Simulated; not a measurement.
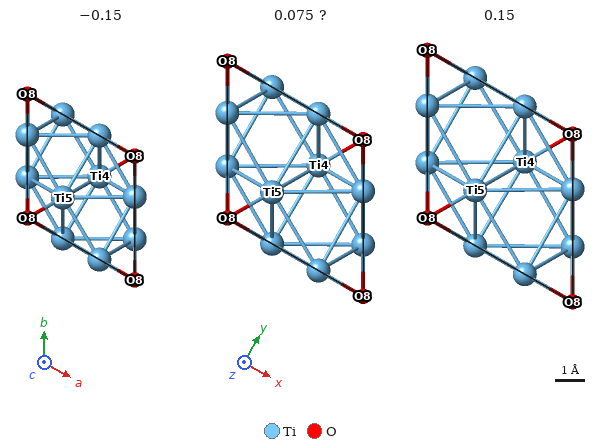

Solid Ti$_{3}$O (P6_3/mcm): the cell is strained equally along x and y, with the atoms kept at their fractional coordinates. x, y and z are the Cartesian axes of the input. Style: ball-and-stick. Shown: the cell of the calculation, along the c axis.

The calculation used an electronic-structure code, DFT PBEsol, scalar-relativistic, plane waves, PAW. Set-up: plane-wave cutoff 420 eV; k-point mesh 12 × 12 × 8; occupations gaussian; smearing width 0.15 eV; no spin polarisation. Energies (free energies at the smearing named) are counted from the relaxed crystal.

```tsv
strain	E − E(ref) (meV/atom)
−0.1500	1021
−0.1125	522
−0.0750	211
−0.0375	48
0.0000	0
0.0375	42
0.0750	?
0.1125	324
0.1500	533
```

Fill in the missing row.

Answer. A straight line between the two neighbours gives 183 meV/atom. A cubic through the four nearest rows (0.0000, 0.0375, 0.1125, 0.1500) gives, with Lagrange weights, (−0.1667)(0) + (0.6667)(42) + (0.6667)(324) + (−0.1667)(533) = 155 meV/atom. The calculation gives 156 meV/atom, so the cubic is 1 meV/atom too low and the straight line 27 meV/atom too high, as the curve bends upwards here.

The whole profile:

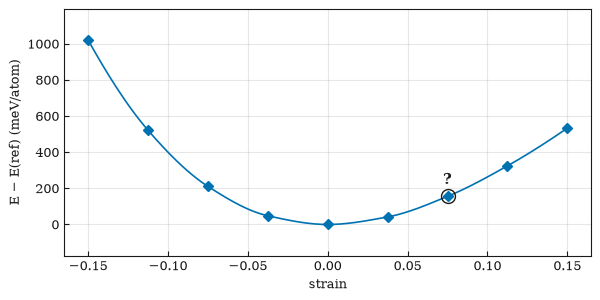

Run times: 9 of the runs behind this (PBEsol single point; inputs of 8 atoms) needed 7.9 to 15 s of wall time each (median 12 s), on 2 threads of AMD EPYC 7R43 (Zen 3). Launch command: `dft run input.yaml --threads 2 --pin off --max-ram 5120MiB --backend cpu --events-out ev --progress --plain --runs-dir out`. The hosts were shared with other jobs. The program was a development build.
